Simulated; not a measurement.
System: Cs₂O, space group R-3m (No. 166).

Structure:
```
CELL_PARAMETERS angstrom
2.12800 1.22860 6.33000
-2.12800 1.22860 6.33000
0.00000 -2.45720 6.33000
ATOMIC_POSITIONS crystal
Cs 0.25600 0.25600 0.25600
Cs 0.74400 0.74400 0.74400
O 0.00000 0.00000 0.00000
```

Input of one of the runs behind the figure:
```
crystal:
  lattice:
    - [2.1420922283, 1.2367375246, 6.3719217515]
    - [-2.1420922283, 1.2367375246, 6.3719217515]
    - [0.0, -2.4734750493, 6.3719217515]
  atoms:
    - { symbol: Cs, position: [0.256, 0.256, 0.256] }
    - { symbol: Cs, position: [0.744, 0.744, 0.744] }
    - { symbol: O, position: [0.0, 0.0, 0.0] }
kpoints:
  mp_grid: { grid: [8, 8, 8] }
scf:
  occupations: { method: fermi_dirac, width: 0.03 }
hamiltonian:
  xc: lda
  pseudopotentials: { kind: all_electron, datasets: crystal }
output:
  forces: true
  stress: true
  eigenvalues: true
  efg: { contact_densities: true }
```

Launched with:
```bash
dft run input.yaml --threads 1 --pin off --max-ram 4096MiB --backend cpu --events-out ev --progress --plain --runs-dir out
```

Computed with an electronic-structure code: periodic Kohn-Sham DFT of a crystal at fixed atoms, scaled to the stated factor times the given cell; pressure positive in compression. Level: LDA.

```json
{"setting": "method", "value": "all-electron PAW"}
{"setting": "relativity", "value": "scalar"}
{"setting": "k mesh", "value": "8×8×8"}
{"setting": "occupations", "value": "Fermi–Dirac"}
{"setting": "smearing width", "value": "0.03 eV"}
{"setting": "nucleus", "value": "Gaussian"}
```

V(given) is 33.10 Å³/atom.

What does the calculation give for the pressure and largest field gradient Vzz against V/V(given)? The V/V(given) takes the values 0.96, 0.99, 1.02, 1.06.

The pressure falls from −1.323 GPa at V/V(given) 0.96 to −3.047 GPa at 1.06. The largest field gradient Vzz rises from 7.622 1e21 V/m² at V/V(given) 0.96 to 7.743 1e21 V/m² at 1.06.

| V/V(given) | pressure (GPa) | largest field gradient Vzz (1e21 V/m²) |
| --- | --- | --- |
| 0.96 | −1.323 | 7.622 |
| 0.99 | −1.967 | 7.686 |
| 1.02 | −2.494 | 7.726 |
| 1.06 | −3.047 | 7.743 |

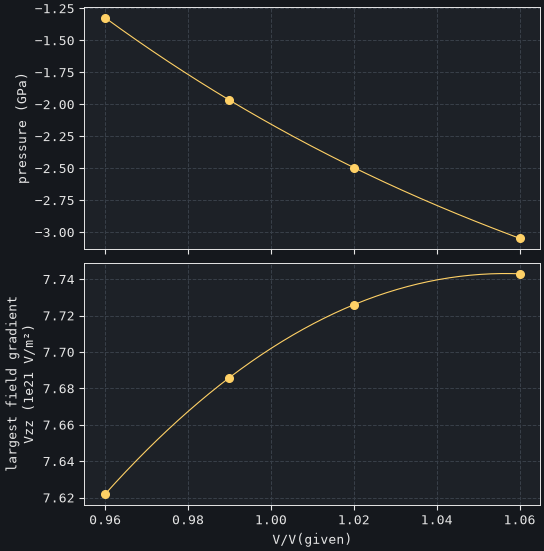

Note: field gradient without spin-orbit coupling on heavy atoms; no spin-orbit coupling on heavy atoms; the volumes run don't bracket the minimum of the energy, so any equilibrium value is extrapolated; the atomic fractions, and in a volume scan the shape, are frozen while scaling, which makes layered, chain and framework solids too stiff.

Timing: 4 timed runs behind this (inputs of 3 atoms) took 13 to 14 s of wall time each, on one thread of Arm Neoverse V2. The hosts were shared with other jobs. The program was a development build.
